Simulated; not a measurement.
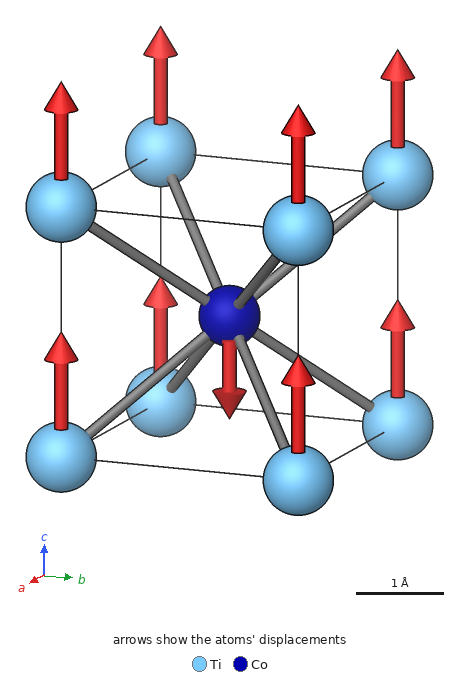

One vibrational mode of solid TiCo at the zone centre. Displacements are drawn as red arrows; their common scale and sign are arbitrary. Style: ball-and-stick. Shown: the cell of the calculation, slightly off an axis.

The calculation used DFT PBE, scalar-relativistic, plane waves, PAW.

The input:
```yaml
crystal:
  lattice:
    - [2.9847528825, 0.0, 0.0]
    - [0.0, 2.9847528825, 0.0]
    - [0.0, 0.0, 2.9847528825]
  atoms:
    - { symbol: Ti, position: [0.0, 0.0, 0.0] }
    - { symbol: Co, position: [0.5, 0.5, 0.5], spin: 1.04 }
basis:
  ecutwfc: 420
kpoints:
  mp_grid: { grid: [18, 18, 18] }
hamiltonian:
  xc: pbe
scf:
  occupations: { method: gaussian, width: 0.2 }
output:
  eigenvalues: true
  populations: true
magnetization:
  spin_polarized: true
phonons:
  method: dfpt
  eigenvectors: true
```

Run as
```bash
dft run input.yaml --threads 1 --pin off --max-ram 2560MiB --backend cpu --events-out ev --progress --plain --runs-dir out
```

The frequencies depend somewhat on the k-mesh and the smearing.

Give the symmetry, activity and frequency of this mode.

Answer. This is the T₁u mode (triply degenerate; one member of the set is drawn) at 226 cm⁻¹, the only optical level, infrared-active by symmetry. The Ti sublattice moves against the Co sublattice, along c; the kinetic energy is shared as Ti 55 %, Co 45 %. In this calculation the crystal has no gap, so free carriers would screen its infrared response.

The PBE phonon run behind this took 2.9 min of wall time on one thread of Arm Neoverse V2, with a peak memory of 1.6 GiB. The host was shared, so the time is rough. The program was a development build.
